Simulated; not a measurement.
System: CdSe, space group F-43m (No. 216).

Structure:
```xyz
2
Lattice="0.0000 3.0703 3.0703 3.0703 0.0000 3.0703 3.0703 3.0703 0.0000" Properties=species:S:1:pos:R:3 pbc="T T T"
Cd    0.0000    0.0000    0.0000
Se    4.6054    4.6054    4.6054
```

How it was computed, with an electronic-structure code: volume and cell lengths of one structure relaxed by several density functionals; plane waves with PAW datasets, Γ-centred k mesh. All runs: no spin polarisation.

| setting | value |
| --- | --- |
| occupations | Gaussian |
| smearing width | 0.02 eV |

The space group named is that of the starting cell.

Describe the result: the volume by functional. The cases: PBEsol; PBE; PBE+D3(BJ).

PBEsol gives 28.12 Å³/atom, PBE+D3(BJ) 28.53 Å³/atom and PBE 29.75 Å³/atom.

```
functional  volume (Å³/atom)  gap on the k mesh (eV)
    PBEsol             28.12                   0.481
       PBE             29.75                   0.494
PBE+D3(BJ)             28.53                   0.580
```

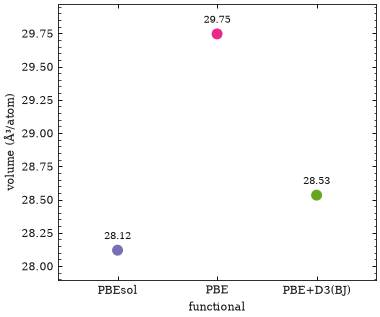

Caveats: a crossing between the sampled k points may be missed.

Wall-clock times with 2 atoms in the input, where recorded: PBE cell relaxation, 14 s on 2 threads of Arm Neoverse V1; PBE+D3(BJ) cell relaxation, 21 s on one thread of Arm Neoverse V2; PBEsol cell relaxation, 24 s on one thread of Arm Neoverse V2. Each time covers all that its run computed. The hosts were shared with other jobs. The program was a development build.
